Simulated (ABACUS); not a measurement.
**TiB$_{2}$: 7 runs along one coordinate**

System: TiB$_{2}$ (P6/mmm, 3 atoms in the cell).
Method: Kohn-Sham DFT of a periodic cell, PBEsol, PseudoDojo NC SR 0.4.1 PBEsol standard, no spin polarisation (ABACUS 3.10.1).

The 7 runs differ only in the geometry, by an even scaling of the cell at fixed fractional positions. The structure derives from an entry of the Crystallography Open Database.

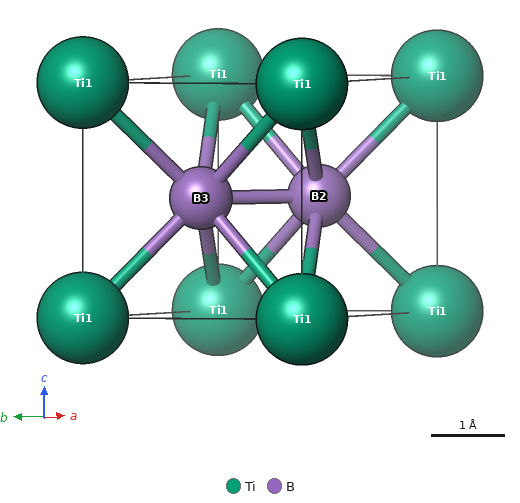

Figure 1. The structure of run 4 (ball-and-stick view of the cell of the calculation, seen at an oblique angle; atoms are numbered from 1 in the order of the input). An atom can appear more than once, as a periodic image.

### The input of run 4
```
INPUT_PARAMETERS
suffix              TiB2
calculation         scf
basis_type          pw
pseudo_dir          ./
symmetry            1
dft_functional      pbesol
ecutwfc             84
pseudo_rcut         7
nspin               1
nbands              13
ks_solver           dav
smearing_method     fd
smearing_sigma      0.00367493
scf_thr             1e-08
scf_nmax            100
mixing_type         broyden
mixing_beta         0.7
cal_force           1
cal_stress          1
kpar                4
```

### File STRU of run 4
```
ATOMIC_SPECIES
Ti 47.8670 Ti.upf
B 10.8100 B.upf

LATTICE_CONSTANT
1.8897261246

LATTICE_VECTORS
3.0292000000 0.0000000000 0.0000000000
-1.5146000000 2.6233641531 0.0000000000
0.0000000000 0.0000000000 3.2284000000

ATOMIC_POSITIONS
Direct

Ti
0.0
1
0.0000000000 0.0000000000 0.0000000000 1 1 1

B
0.0
2
0.6666666667 0.3333333333 0.5000000000 1 1 1
0.3333333333 0.6666666667 0.5000000000 1 1 1
```

### File KPT of run 4
```
K_POINTS
0
Gamma
10 10 8 0 0 0
```

Command:
```bash
OMP_NUM_THREADS=1 mpirun -np 4 abacus > log
```

Run 2 differs from it as follows:
```diff
-3.0292000000 0.0000000000 0.0000000000
--1.5146000000 2.6233641531 0.0000000000
-0.0000000000 0.0000000000 3.2284000000
+2.9882598462 0.0000000000 0.0000000000
+-1.4941299231 2.5879089399 0.0000000000
+0.0000000000 0.0000000000 3.1847676243
```

### Results, with one run withheld

```tsv
run	volume per atom (Å³)	free energy per atom, from the lowest run given (meV)	pressure (GPa)
1	8.039	13.70	12.66
2	8.210	?	?
3	8.381	0.00	0.54
4	8.552	2.24	−4.68
5	8.723	9.79	−9.42
6	8.894	22.16	−13.71
7	9.065	38.88	−17.61
```

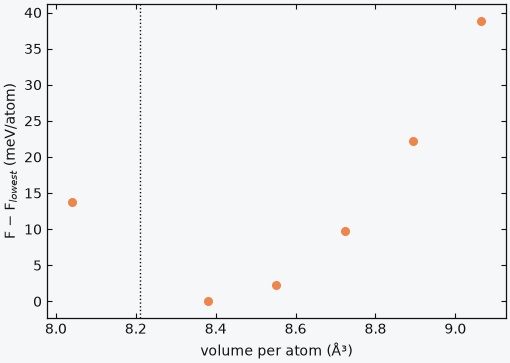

Figure 2. Free energy per atom of the runs given; the dotted line marks run 2.

Fit the runs given and predict run 2.

A cubic polynomial in V^(−2/3) (the Birch–Murnaghan form), fitted to the 6 runs given, misses them by under 0.01 meV per atom. With x = V^(−2/3) − 0.23827 Å⁻², it reads F = 3.7712 − 2023.2 x + 2.694e+05 x² − 81527 x³ (meV per atom). At run 2 it gives 3.61 meV per atom, and the run itself gives 3.62. The slope of the fit gives a pressure −dF/dV of 6.32 GPa there, and the run prints 6.30 GPa. The fit has its minimum at 8.398 Å³ per atom, where V d²F/dV² gives 267 GPa. Cell shape and fractional positions are held, so this is the stiffness under even scaling; the relaxed bulk modulus wasn't computed.

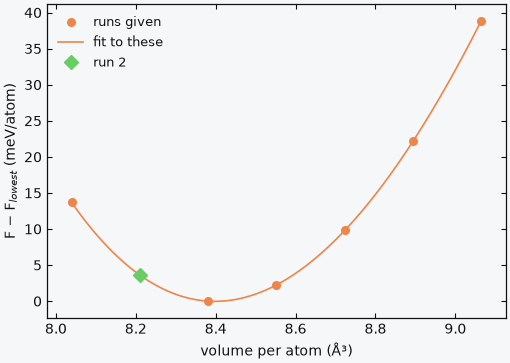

Figure 3. The fit and the withheld run.

### Some lines of the output (run 2)
```
[...]
                             Volume (A^3) = 24.6289
 E_Fermi        1.2311090729         16.7500982504
 E_Fermi        1.0470506688         14.2458551899
 E_Fermi        1.1719667336         15.9454254430
 E_Fermi        1.1577877306         15.7525102105
 E_Fermi        1.1536921752         15.6967873201
 E_Fermi        1.1540180339         15.7012208560
 E_Fermi        1.1540614551         15.7018116311
 E_KS(sigma->0) -130.5956644208      -1776.8451702192
 E_Fermi        1.1541091978         15.7024612049
 final etot is -1776.8482492 eV
 EFERMI = 15.702461205 eV
 TOTAL-PRESSURE: 62.987106 KBAR
 !FINAL_ETOT_IS -1776.8482492103291861 eV
```

Cost: 7 timed runs behind this (PBEsol equation of state; inputs of 3 atoms) needed 7.6 to 9.3 s of wall time each (median 7.9 s), on 4 MPI ranks of Intel Xeon Platinum 8488C (Sapphire Rapids). The hosts were shared, so the times are rough.
